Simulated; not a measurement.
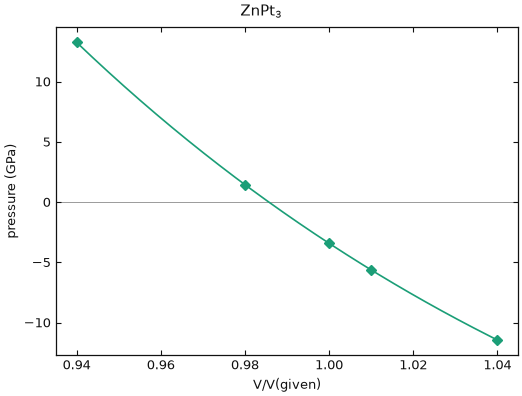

The figure shows the pressure against V/V(given) for ZnPt₃, space group Pm-3m (No. 221).

Cell as given: a = 3.893 Å, b = 3.893 Å, c = 3.893 Å, α = 90.00°, β = 90.00°, γ = 90.00°; 4 atoms.

Calculation: periodic Kohn-Sham DFT of a crystal at fixed atoms, scaled to the stated factor times the given cell; pressure positive in compression. Level: PBEsol.

```
       setting            value
        method  frozen-core PAW
    relativity           scalar
        k mesh            9×9×9
   occupations      Fermi–Dirac
smearing width          0.03 eV
   wave cutoff           420 eV
       PAW set           soft_2
```

V(given) is 14.75 Å³/atom.

Give the values behind the plot as a table.

| V/V(given) | pressure (GPa) |
| --- | --- |
| 0.94 | 13.3 |
| 0.98 | 1.4 |
| 1.00 | −3.4 |
| 1.01 | −5.6 |
| 1.04 | −11.5 |

Limits of the calculation: PAW files made with PBE; field gradient without spin-orbit coupling on heavy atoms; no gap: field gradients move with the k mesh; no spin-orbit coupling on heavy atoms.

Time and hardware: 5 timed runs behind this (inputs of 4 atoms) needed 6 to 28 s of wall time each (median 6.3 s), on one thread of Arm Neoverse V2. The hosts were shared, so the times are rough. The program was a development build.
